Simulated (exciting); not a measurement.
# Energy of Zr along an even scaling of the cell

System: Zr (P6₃/mmc, 2 atoms in the cell).
Method: Kohn-Sham DFT of a periodic cell, PBEsol, all-electron LAPW+lo, shipped species files, no spin polarisation (exciting sodium).

The 7 runs differ only in the geometry, by an even scaling of the cell at fixed fractional positions. The structure derives from an entry of the Crystallography Open Database.

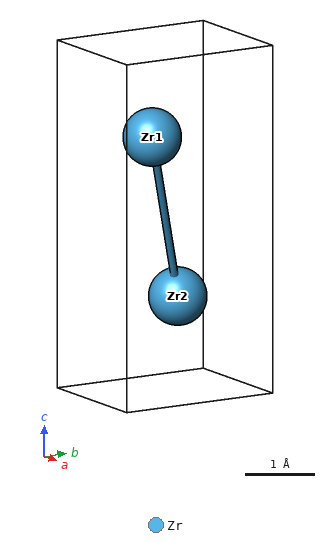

Figure 1. The structure of run 4 (ball-and-stick view of the cell of the calculation, seen slightly off an axis; atoms are numbered from 1 in the order of the input).

### Input of run 4
```
<input>
  <title>Zr</title>
  <structure speciespath="./" tshift="false">
    <crystal scale="1">
      <basevect>6.107594834790 0.000000000000 0.000000000000</basevect>
      <basevect>-3.053797417395 5.289332282892 0.000000000000</basevect>
      <basevect>0.000000000000 0.000000000000 9.726420363449</basevect>
    </crystal>
    <species speciesfile="Zr.xml" rmt="2.3">
      <atom coord="0.666666666700 0.333333333300 0.750000000000"/>
      <atom coord="0.333333333300 0.666666666700 0.250000000000"/>
    </species>
  </structure>
  <groundstate do="fromscratch" ngridk="9 9 5" rgkmax="9" gmaxvr="14" lmaxapw="10" lmaxmat="10" lmaxvr="8" xctype="GGA_PBE_SOL" stype="Fermi Dirac" swidth="0.00183747" nempty="18" ValenceRelativity="iora*" epsengy="1e-05" epspot="1e-05" maxscl="60" tforce="true" outputlevel="normal"/>
</input>
```

Command:
```bash
OMP_NUM_THREADS=1 exciting_smp
```

Run 3 has the same physical settings and fractional positions; its lattice vectors (Å) are:
```
   3.210308    0.000000    0.000000
  -1.605154    2.780208    0.000000
   0.000000    0.000000    5.112455
```

### Results, with one run withheld

| run | volume per atom (Å³) | free energy per atom, from the lowest run given (meV) |
| --- | --- | --- |
| 1 | 21.884 | 5.16 |
| 2 | 22.350 | 0.00 |
| 3 | 22.815 | ? |
| 4 | 23.281 | 7.89 |
| 5 | 23.746 | 19.88 |
| 6 | 24.212 | 36.58 |
| 7 | 24.678 | 57.52 |

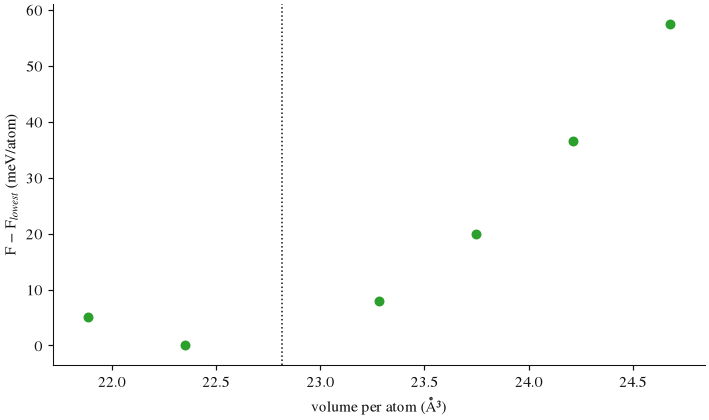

Figure 2. Free energy per atom of the runs given; the dotted line marks run 3.

Estimate the energy of run 3 from the others.

A cubic polynomial in V^(−2/3) (the Birch–Murnaghan form), fitted to the 6 runs given, misses them by at most 0.02 meV per atom. With x = V^(−2/3) − 0.12250 Å⁻², it reads F = 8.7986 − 6105.2 x + 1.0261e+06 x² − 1.1426e+06 x³ (meV per atom). At run 3 it gives 1.09 meV per atom, and the run itself gives 1.14. The fit has its minimum at 22.495 Å³ per atom, where V d²F/dV² gives 101 GPa. Cell shape and fractional positions are held, so this is the stiffness under even scaling; the relaxed bulk modulus wasn't computed.

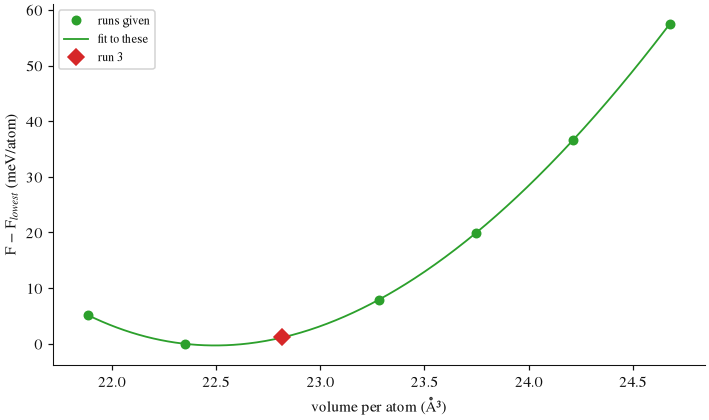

Figure 3. The fit and the withheld run.

### Some lines of the output (run 3)
```
[...]
 Absolute change in total energy   (target) :  0.256639E-02  ( 0.100000E-04)
 Total energy                               :     -7194.37447249
 Fermi energy                               :         0.37680916
 DOS at Fermi energy (states/Ha/cell)       :        58.25768096
 Absolute change in total energy   (target) :  0.183421E-03  ( 0.100000E-04)
 Total energy                               :     -7194.37446839
 Fermi energy                               :         0.37680912
 DOS at Fermi energy (states/Ha/cell)       :        58.25772707
 Absolute change in total energy   (target) :  0.410110E-05  ( 0.100000E-04)
 Total energy                               :     -7194.37446872
 DOS at Fermi energy (states/Ha/cell)       :        58.25773555
 Absolute change in total energy   (target) :  0.336090E-06  ( 0.100000E-04)
 Total energy                               :     -7194.37446852
 DOS at Fermi energy (states/Ha/cell)       :        58.25773904
```

Wall time of the runs with 2 atoms in the input: PBEsol equation of state (6 runs), 3.3 to 4 min each; PBEsol single point, 4.2 min. They ran on one thread of Intel Xeon at 2.5 GHz (Skylake/Cascade Lake). The times give a sense of scale, and aren't a controlled comparison. The hosts were shared with other jobs, which can slow a run.
